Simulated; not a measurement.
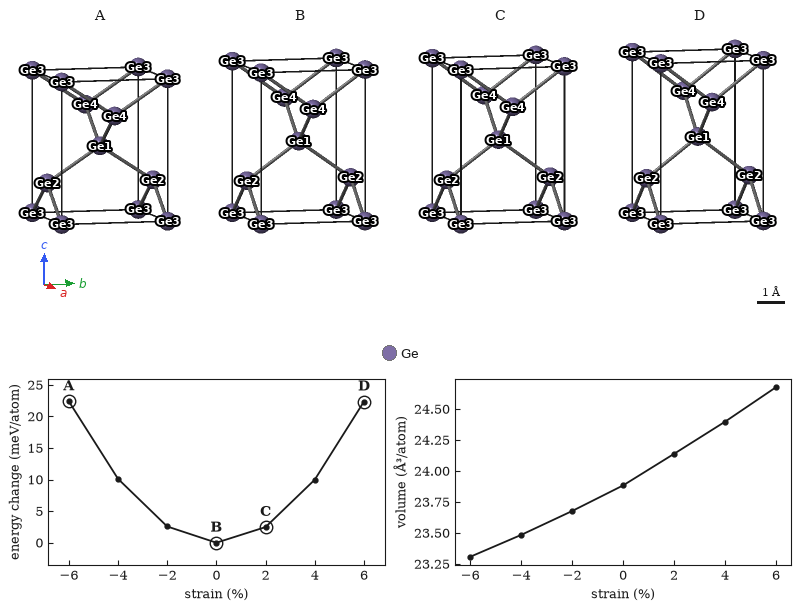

Members of a series of calculations on crystalline Ge (set up in Fd-3m), marked on the first curve. A ball-and-stick model of the cell of the calculation, seen slightly off an axis.

Level of theory: DFT PBE, scalar-relativistic, plane waves, PAW. Settings: plane-wave cutoff 420 eV; k-point mesh 14 × 14 × 10; occupations gaussian; smearing width 0.1 eV; no spin polarisation.

### Which kind of strain is it, and how does the structure respond?

Uniaxial strain along c; a, b and atoms relaxed. A (strain −6.0 %): energy change 22.4 meV/atom, volume 23.31 Å³ per atom. B (strain 0.0 %): energy change 0.0 meV/atom, volume 23.88 Å³ per atom. C (strain 2.0 %): energy change 2.5 meV/atom, volume 24.14 Å³ per atom. D (strain 6.0 %): energy change 22.4 meV/atom, volume 24.68 Å³ per atom. The rest compares A with D. The drawn cell changes as follows: a = b 4.150 → 4.021 Å (−3.1 %), c 5.414 → 6.105 Å (+12.8 %); the volume changes by +5.9 %. Some distances before and after: Ge–Ge 2.477 → 2.524 Å.

Wall times with 4 atoms in the input, where recorded: PBE single point, 26 s; PBE cell relaxation (6 runs), 76 to 97 s each. They ran on one thread of AMD EPYC 7R43 (Zen 3). The times give a sense of scale, and aren't a controlled comparison. The hosts were shared, and the program was a development build.
